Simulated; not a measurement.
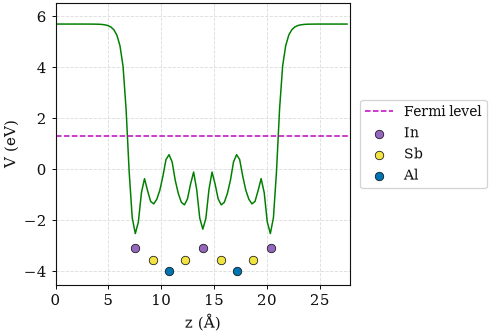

Plane-averaged electrostatic potential energy of an electron across the slab; circles at the bottom mark the heights of the atoms.

System: a (001) slab cut from AlInSb$_{2}$ (P-4m2), unrelaxed, of composition Al$_{2}$In$_{3}$Sb$_{4}$ (not the bulk's), ended by In planes, 9 atoms in the cell.

DFT PBE, scalar-relativistic, plane waves, PAW, no spin polarisation, 8×8×1 k mesh, 420 eV cutoff, Gaussian smearing of 0.05 eV.

What is the work function?

Answer. The work function is 4.38 eV, the same on both faces. The two vacuum levels agree, so the slab has no net dipole along its normal.

How thick are slab and vacuum?

Answer. The outermost atoms are 12.9 Å apart, which leaves 15.0 Å of vacuum in a cell 27.9 Å high.

The atoms aren't at rest in this cell (largest force 0.7 eV/Å), so the relaxed material can differ.

Cost: the PBE single point behind this (9 atoms in its input) took 2.7 min (wall time) on one thread of Intel Xeon at 2.5 GHz (Skylake/Cascade Lake), with a peak memory of 1 GiB. The host was shared with other jobs. The program was a development build.
